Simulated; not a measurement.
System: YSb, space group Fm-3m (No. 225).

Starting cell:
```
CELL_PARAMETERS angstrom
0.00000 3.09500 3.09500
3.09500 0.00000 3.09500
3.09500 3.09500 0.00000
ATOMIC_POSITIONS crystal
Sb 0.00000 0.00000 0.00000
Y 0.50000 0.50000 0.50000
```

How it was computed, with an electronic-structure code: all-electron LAPW DFT, no spin polarisation; energies at scaled volumes of the given cell, shape and fractions fixed, counted from the fit's minimum, third-order Birch-Murnaghan fit. Level: PBEsol with D4. Hubbard U: Y d 3 eV.

k mesh 8×8×8; occupations Fermi–Dirac; smearing width 0.05 eV; potentials all electron LAPW, point nuclei; program settings basis error eV/atom 0.001.

Predict the energy and pressure against volume. The volume takes the values 27.87, 28.46, 29.05, 29.65, 30.24, 30.83, 31.43 Å³/atom.

A third-order Birch–Murnaghan fit gives V0 = 30.02 Å³/atom, B0 = 58.9 GPa and B′ = 4.0. The energy is 32.06 meV/atom at volume 27.87 Å³/atom and 11.20 meV/atom at 31.43 Å³/atom; the lowest computed point is at volume 30.24 Å³/atom (0.29 meV/atom). The pressure falls from 5.07 GPa at volume 27.87 Å³/atom to −2.46 GPa at 31.43 Å³/atom, and changes sign near 30.03 Å³/atom.

```tsv
volume (Å³/atom)	energy (meV/atom)	pressure (GPa)
27.87	32.06	5.07
28.46	16.27	3.49
29.05	6.04	2.06
29.65	0.87	0.76
30.24	0.29	-0.42
30.83	3.87	-1.49
31.43	11.20	-2.46
```

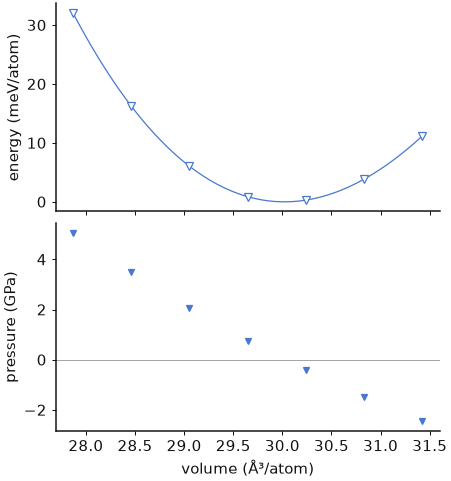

Keep in mind: the program warns: filled band counts differ across k points.

Cost: a run of the PBEsol+D4+U equation of state behind this (2 atoms in its input) needed 40 s (wall time) on one thread of Intel Xeon 6975P-C (Granite Rapids). The host was shared with other jobs. The program was a development build.
